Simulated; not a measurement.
# Geometry relaxation of GaP (part 1 of 3)

- system: GaP (slab, 16 atoms in the cell)
- method: DFT PBE, scalar-relativistic, plane waves, PAW, no spin polarisation

The structure derives from an entry of the Crystallography Open Database. The input holds or restrains some coordinates. It belongs to a series of runs on one base structure; here: clean slab, lower half held.

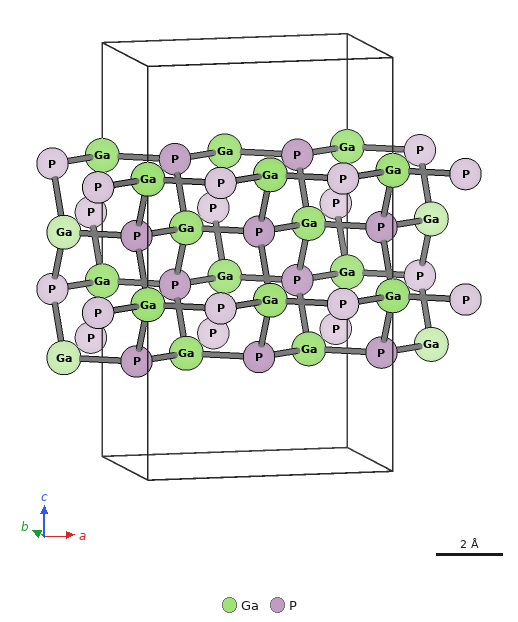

Fig. 1: The input geometry (ball-and-stick view of the cell of the calculation, with the vacuum cut short, seen slightly off an axis; neighbours outside the cell are drawn fainter). An atom can appear more than once, as a periodic image. Near neighbours in the periodic cell (some may lie outside the picture): Ga has 3 P at 2.38 Å; P has 3 Ga at 2.38 Å; Ga has 4 P at 2.38 Å; P has 4 Ga at 2.38 Å.

## Input file
```yaml
crystal:
  lattice:
    - [7.7853497811, 0.0, 0.0]
    - [0.0, 5.5050736241, 0.0]
    - [0.0, 0.0, 22.8390123358]
  atoms:
    - { symbol: Ga, position: [0.25, 0.5, 0.3721702092] }
    - { symbol: Ga, position: [0.75, 0.5, 0.3721702092] }
    - { symbol: P, position: [0.5, 0.25, 0.3721702092] }
    - { symbol: P, position: [0.0, 0.25, 0.3721702092] }
    - { symbol: Ga, position: [0.5, 0.0, 0.4573900697] }
    - { symbol: Ga, position: [0.0, 0.0, 0.4573900697] }
    - { symbol: P, position: [0.75, 0.75, 0.4573900697] }
    - { symbol: P, position: [0.25, 0.75, 0.4573900697] }
    - { symbol: Ga, position: [0.75, 0.5, 0.5426099303] }
    - { symbol: Ga, position: [0.25, 0.5, 0.5426099303] }
    - { symbol: P, position: [0.0, 0.25, 0.5426099303] }
    - { symbol: P, position: [0.5, 0.25, 0.5426099303] }
    - { symbol: Ga, position: [0.0, 0.0, 0.6278297908] }
    - { symbol: Ga, position: [0.5, 0.0, 0.6278297908] }
    - { symbol: P, position: [0.25, 0.75, 0.6278297908] }
    - { symbol: P, position: [0.75, 0.75, 0.6278297908] }
basis:
  ecutwfc: 420
kpoints:
  mp_grid: { grid: [4, 5, 1] }
hamiltonian:
  xc: pbe
scf:
  occupations: { method: gaussian, width: 0.05 }
output:
  forces: true
  eigenvalues: true
  write_density: true
  write_potential: true
  elf: true
  volumetric_format: npy
relax:
  adjacent_minimum: "off"
  f_tol: 0.03
  max_steps: 70
  constraints: [{ sites: [0, 1, 2, 3, 4, 5, 6, 7] }]
efield:
  axis: 3
  dipole_correction: true
  ramp_width: 0.04
```

Machine: 4 threads of Intel Xeon @ 2.90GHz (Ice Lake), 32 GiB of memory available, shared host.

Command:
```bash
dft run input.yaml --threads 4 --pin off --max-ram 10240MiB --backend cpu --events-out ev --progress --plain --runs-dir out
```

## Log
```
Engine: dft, x86_64-unknown-linux-gnu
Pseudopotentials: kind: paw
Pseudopotential: Ga, paw, valence charge 13, recommended cutoff 420 eV (normal), Ga.paw
Pseudopotential: P, paw, valence charge 5, recommended cutoff 420 eV (normal), P.paw
Functional definition: PBE
  parameter kappa = 0.804
  parameter beta = 0.06672455060314922
  exchange = pbe_x(kappa = kappa, mu = beta*pi^2/3)
  correlation = pbe_c(beta = beta)
Crystal: 16 atoms, lattice volume = 978.855 Å³
Basis set: ecut = 420 eV, 19053 PW (Γ), exchange–correlation on 108×80×320 points (8 copies of the dense FFT grid, shifted against one another)
Bands: 88, of which v1, the nominal top of the filled ones, is band 72 counted from 1 (71 counted from 0)
Symmetry: 4 space group operations
k-points: 9 of 20 (time reversal used)
Non-local potential: Ga, projectors of the file, l = 0: 2, l = 1: 2, l = 2: 3, l = 3: 1
Non-local potential: P, projectors of the file, l = 0: 2, l = 1: 2, l = 2: 2
PAW form: soft (Blöchl's): semilocal exchange-correlation on the pseudo side does not see the compensation charge
PAW one-centre angular grid: Ga, 590 points (default); XC on 64 Gauss nodes
PAW one-centre angular grid: P, 110 points (default); XC on 64 Gauss nodes
Initial density: superposition of atomic densities (neutral atoms: chi_scale 0, normalization atom), corrected by the library's trained network
Initial wavefunctions: pseudopotential atomic-orbital guess
Functional: x = pbe(κ = 0.804, μ = 0.2195149727645171), c = pbe(β = 0.06672455060314922)
SCF iter   1: F=—  HF=-36309.995234 eV  |F-HF|=—  |Δ(HF+E_count)|=         —  Δρ=1.74e-3  dr2=6.32e-2  ethr=1.77e-3  p=0.000 e·Å  D=3.13e-14 V/Å  ΔV_dip=-0.00 eV  dr2_dipole=1.02e-7  V_vac-E_F(+/−)=4.59/4.59 eV  ⟨swp⟩=8.9  Hψ=3862  notcnv=0  defer=30
efield: sawtooth ramp at fractional position 0.9800 (placed from the atoms, in the widest stretch of the axis that holds none; the zero of the levels goes with the place), width 0.0400; the density the first Hamiltonian is built on has a dipole p = 0.000 e·Å; the dipole correction subtracts the counter field D = 3.13e-14 V/Å, which shifts the + side's vacuum level by -0.00 eV against the − side's; the planar-averaged density in the ramp window peaks in size at 6.4e-7 e/Å³
preconditioner: auto → Resta (q_TF=auto, 1.982 Å⁻¹)  ε∞=2.2  [insulator: Δε(μ)=0.766 eV  Ē_g=13.228 eV  σ=0.050 eV  W_gap=1.00  n_scr=128 (ndim 8)  ℏωp=14.2 eV  f_vac=0.593  D(μ)=0.00/eV (n_scr^D=0)  ε∞_Penn≈2.2  vacuum switching on, ρ_ref=1.3e-2 e/Å³]
SCF iter   2: F=—  HF=-36309.982348 eV  |F-HF|=—  |Δ(HF+E_count)|=   1.29e-2  Δρ=9.39e-4  dr2=1.80e-2  ethr=4.39e-5  p=-0.000 e·Å  D=-4.98e-5 V/Å  ΔV_dip=0.00 eV  dr2_dipole=1.70e-6  V_vac-E_F(+/−)=4.62/4.61 eV  ⟨swp⟩=2.6  Hψ=1631  notcnv=0  defer=105
SCF iter   3: F=—  HF=-36309.981037 eV  |F-HF|=—  |Δ(HF+E_count)|=   1.31e-3  Δρ=4.58e-4  dr2=2.88e-3  ethr=1.25e-5  p=0.001 e·Å  D=9.98e-5 V/Å  ΔV_dip=-0.00 eV  dr2_dipole=9.45e-6  V_vac-E_F(+/−)=4.56/4.57 eV  ⟨swp⟩=3.0  Hψ=1456  notcnv=0  defer=105
SCF iter   4: F=—  HF=-36309.982454 eV  |F-HF|=—  |Δ(HF+E_count)|=   1.42e-3  Δρ=2.12e-4  dr2=1.40e-3  ethr=2.00e-6  p=-0.003 e·Å  D=-5.84e-4 V/Å  ΔV_dip=0.01 eV  dr2_dipole=2.96e-4  V_vac-E_F(+/−)=4.57/4.56 eV  ⟨swp⟩=2.0  Hψ=887  notcnv=0  defer=105
SCF iter   5: F=—  HF=-36309.982845 eV  |F-HF|=—  |Δ(HF+E_count)|=   3.91e-4  Δρ=1.39e-4  dr2=3.09e-3  ethr=9.73e-7  p=0.007 e·Å  D=1.27e-3 V/Å  ΔV_dip=-0.03 eV  dr2_dipole=1.39e-3  V_vac-E_F(+/−)=4.54/4.57 eV  ⟨swp⟩=2.0  Hψ=841  notcnv=0  defer=105  recentre
SCF iter   6: F=—  HF=-36309.982601 eV  |F-HF|=—  |Δ(HF+E_count)|=   2.45e-4  Δρ=9.98e-5  dr2=3.82e-4  ethr=9.73e-7  p=-0.002 e·Å  D=-3.67e-4 V/Å  ΔV_dip=0.01 eV  dr2_dipole=1.17e-4  V_vac-E_F(+/−)=4.56/4.55 eV  ⟨swp⟩=2.0  Hψ=827  notcnv=0  defer=106
SCF iter   7: F=-36309.982632 eV  HF=-36309.982639 eV  |F-HF|=6.98e-6  |Δ(HF+E_count)|=   3.83e-5  Δρ=3.00e-5  dr2=1.93e-5  ethr=1.56e-8  p=-0.000 e·Å  D=-6.81e-5 V/Å  ΔV_dip=0.00 eV  dr2_dipole=4.13e-6  V_vac-E_F(+/−)=4.55/4.55 eV  ⟨swp⟩=22.7  Hψ=10016  notcnv=0
SCF 1 converged in 7 iterations: F = -36309.982632 eV  dr2 = 1.93e-5
  Residual-converged pass: ⟨swp⟩=1.0  Hψ=828  notcnv=0  max |occ|·‖R‖ = 6.8e-9 eV (tolerance 1.0e-8 eV)  dr2=1.93e-5  dr2_onsite=1.03e-6  max |Δocc| = 7.1e-35
  greatest PAW one-centre occupation: 0.995 electrons in one spin orbital (limit 2), on the Ga atom at site 1 (counted from 0), in its partial waves of l = 2
relax step   1: F+E_penalty+E_count = -36309.98263218 eV  Δ(F+E_penalty+E_count) = +0.000e0 eV  max|allowed force component| = 1.343e0 eV/Å  Δτ_max = 0.0000 Å  (7 SCF iters, dr2 threshold 2.25e-5 eV, accepted)
Initial density: handed on by an earlier stage of this run
Initial wavefunctions: those handed on with the density
iter 1 solved again at ethr=6.52e-5 eV; its pass at ethr=3.10e-3 eV (dr2=9.39e-2 eV) is discarded
SCF iter   1: F=—  HF=-36310.782638 eV  |F-HF|=—  |Δ(HF+E_count)|=         —  Δρ=4.29e-3  dr2=9.40e-2  ethr=6.52e-5  p=-0.000 e·Å  D=-6.63e-5 V/Å  ΔV_dip=0.00 eV  dr2_dipole=8.59e-4  V_vac-E_F(+/−)=4.51/4.51 eV  ⟨swp⟩=1.8  Hψ=2979  notcnv=0  defer=104
efield: sawtooth ramp at fractional position 0.9800 (handed on by an earlier solve), width 0.0400; the density the first Hamiltonian is built on has a dipole p = -0.000 e·Å; the dipole correction subtracts the counter field D = -6.63e-5 V/Å, which shifts the + side's vacuum level by +0.00 eV against the − side's; the planar-averaged density in the ramp window peaks in size at 4.5e-6 e/Å³
preconditioner: auto → Resta (q_TF=auto, 1.982 Å⁻¹)  ε∞=2.2  [insulator: Δε(μ)=0.936 eV  Ē_g=13.266 eV  σ=0.050 eV  W_gap=1.00  n_scr=128 (ndim 8)  ℏωp=14.2 eV  f_vac=0.597  D(μ)=0.00/eV (n_scr^D=0)  ε∞_Penn≈2.2  vacuum switching on, ρ_ref=1.3e-2 e/Å³]
SCF iter   2: F=—  HF=-36310.772273 eV  |F-HF|=—  |Δ(HF+E_count)|=   1.04e-2  Δρ=2.08e-3  dr2=4.83e-2  ethr=6.52e-5  p=0.020 e·Å  D=3.68e-3 V/Å  ΔV_dip=-0.08 eV  dr2_dipole=1.63e-2  V_vac-E_F(+/−)=4.49/4.58 eV  ⟨swp⟩=2.1  Hψ=931  notcnv=0  defer=104
SCF iter   3: F=—  HF=-36310.789482 eV  |F-HF|=—  |Δ(HF+E_count)|=   1.72e-2  Δρ=1.29e-3  dr2=2.10e-1  ethr=3.35e-5  p=-0.089 e·Å  D=-1.65e-2 V/Å  ΔV_dip=0.38 eV  dr2_dipole=9.24e-2  V_vac-E_F(+/−)=4.81/4.43 eV  ⟨swp⟩=2.4  Hψ=926  notcnv=0  defer=104  recentre
SCF iter   4: F=—  HF=-36310.769145 eV  |F-HF|=—  |Δ(HF+E_count)|=   2.03e-2  Δρ=3.29e-4  dr2=2.14e-3  ethr=3.35e-5  p=-0.018 e·Å  D=-3.25e-3 V/Å  ΔV_dip=0.07 eV  dr2_dipole=6.74e-4  V_vac-E_F(+/−)=4.63/4.55 eV  ⟨swp⟩=2.1  Hψ=1000  notcnv=0  defer=106
SCF iter   5: F=—  HF=-36310.769272 eV  |F-HF|=—  |Δ(HF+E_count)|=   1.28e-4  Δρ=1.14e-4  dr2=1.29e-4  ethr=1.48e-6  p=-0.026 e·Å  D=-4.74e-3 V/Å  ΔV_dip=0.11 eV  dr2_dipole=8.71e-7  V_vac-E_F(+/−)=4.66/4.55 eV  ⟨swp⟩=2.0  Hψ=919  notcnv=0  defer=106
SCF iter   6: F=-36310.769285 eV  HF=-36310.769315 eV  |F-HF|=3.00e-5  |Δ(HF+E_count)|=   4.34e-5  Δρ=5.14e-5  dr2=5.16e-5  ethr=6.94e-8  p=-0.025 e·Å  D=-4.70e-3 V/Å  ΔV_dip=0.11 eV  dr2_dipole=2.17e-6  V_vac-E_F(+/−)=4.66/4.55 eV  ⟨swp⟩=22.6  Hψ=9209  notcnv=0
SCF 2 converged in 6 iterations: F = -36310.769285 eV  dr2 = 5.16e-5
[... from here on the iterations of each SCF are left out, up to the last one ...]
relax step   2: F+E_penalty+E_count = -36310.76928540 eV  Δ(F+E_penalty+E_count) = -7.867e-1 eV  max|allowed force component| = 8.589e-1 eV/Å  Δτ_max = 0.1949 Å  (6 SCF iters, dr2 threshold 1.00e-4 eV, accepted)
efield: sawtooth ramp at fractional position 0.9800 (handed on by an earlier solve), width 0.0400; the density the first Hamiltonian is built on has a dipole p = -0.025 e·Å; the dipole correction subtracts the counter field D = -4.70e-3 V/Å, which shifts the + side's vacuum level by +0.11 eV against the − side's; the planar-averaged density in the ramp window peaks in size at 3.6e-6 e/Å³
preconditioner: auto → Resta (q_TF=auto, 1.982 Å⁻¹)  ε∞=2.1  [insulator: Δε(μ)=0.892 eV  Ē_g=13.285 eV  σ=0.050 eV  W_gap=1.00  n_scr=128 (ndim 8)  ℏωp=14.2 eV  f_vac=0.599  D(μ)=0.00/eV (n_scr^D=0)  ε∞_Penn≈2.1  vacuum switching on, ρ_ref=1.3e-2 e/Å³]
SCF 3 converged in 6 iterations: F = -36311.088268 eV  dr2 = 3.14e-5
  Residual-converged pass: ⟨swp⟩=1.0  Hψ=828  notcnv=0  max |occ|·‖R‖ = 7.0e-9 eV (tolerance 1.0e-8 eV)  dr2=3.14e-5  dr2_onsite=2.49e-6  max |Δocc| = 6.7e-45
relax step   3: F+E_penalty+E_count = -36311.08826786 eV  Δ(F+E_penalty+E_count) = -3.190e-1 eV  max|allowed force component| = 2.383e-1 eV/Å  Δτ_max = 0.1948 Å  (6 SCF iters, dr2 threshold 4.61e-5 eV, accepted)
efield: sawtooth ramp at fractional position 0.9800 (handed on by an earlier solve), width 0.0400; the density the first Hamiltonian is built on has a dipole p = -0.043 e·Å; the dipole correction subtracts the counter field D = -7.97e-3 V/Å, which shifts the + side's vacuum level by +0.18 eV against the − side's; the planar-averaged density in the ramp window peaks in size at 2.4e-6 e/Å³
preconditioner: auto → Resta (q_TF=auto, 1.982 Å⁻¹)  ε∞=2.1  [insulator: Δε(μ)=0.948 eV  Ē_g=13.306 eV  σ=0.050 eV  W_gap=1.00  n_scr=128 (ndim 8)  ℏωp=14.2 eV  f_vac=0.600  D(μ)=0.00/eV (n_scr^D=0)  ε∞_Penn≈2.1  vacuum switching on, ρ_ref=1.3e-2 e/Å³]
SCF 4 converged in 10 iterations: F = -36311.084799 eV  dr2 = 9.34e-9
relax step   4: F+E_penalty+E_count = -36311.08479944 eV  Δ(F+E_penalty+E_count) = +3.468e-3 eV  max|allowed force component| = 3.725e-1 eV/Å  Δτ_max = 0.1866 Å  (10 SCF iters, dr2 threshold 4.37e-6 eV, rejected (line search))
efield: sawtooth ramp at fractional position 0.9800 (handed on by an earlier solve), width 0.0400; the density the first Hamiltonian is built on has a dipole p = -0.013 e·Å; the dipole correction subtracts the counter field D = -2.37e-3 V/Å, which shifts the + side's vacuum level by +0.05 eV against the − side's; the planar-averaged density in the ramp window peaks in size at 4.3e-6 e/Å³
preconditioner: auto → Resta (q_TF=auto, 1.982 Å⁻¹)  ε∞=2.1  [insulator: Δε(μ)=0.908 eV  Ē_g=13.302 eV  σ=0.050 eV  W_gap=1.00  n_scr=128 (ndim 8)  ℏωp=14.2 eV  f_vac=0.599  D(μ)=0.00/eV (n_scr^D=0)  ε∞_Penn≈2.1  vacuum switching on, ρ_ref=1.3e-2 e/Å³]
SCF 5 converged in 9 iterations: F = -36311.129839 eV  dr2 = 3.28e-8
relax step   5: F+E_penalty+E_count = -36311.12983941 eV  Δ(F+E_penalty+E_count) = -4.157e-2 eV  max|allowed force component| = 4.941e-2 eV/Å  Δτ_max = 0.0911 Å  (9 SCF iters, accepted)
efield: sawtooth ramp at fractional position 0.9800 (handed on by an earlier solve), width 0.0400; the density the first Hamiltonian is built on has a dipole p = -0.037 e·Å; the dipole correction subtracts the counter field D = -6.91e-3 V/Å, which shifts the + side's vacuum level by +0.16 eV against the − side's; the planar-averaged density in the ramp window peaks in size at 4.2e-6 e/Å³
preconditioner: auto → Resta (q_TF=auto, 1.982 Å⁻¹)  ε∞=2.1  [insulator: Δε(μ)=0.916 eV  Ē_g=13.305 eV  σ=0.050 eV  W_gap=1.00  n_scr=128 (ndim 8)  ℏωp=14.2 eV  f_vac=0.600  D(μ)=0.00/eV (n_scr^D=0)  ε∞_Penn≈2.1  vacuum switching on, ρ_ref=1.3e-2 e/Å³]
SCF 6 converged in 8 iterations: F = -36311.134137 eV  dr2 = 2.73e-8
relax step   6: F+E_penalty+E_count = -36311.13413729 eV  Δ(F+E_penalty+E_count) = -4.298e-3 eV  max|allowed force component| = 3.733e-2 eV/Å  Δτ_max = 0.0496 Å  (8 SCF iters, accepted)
```
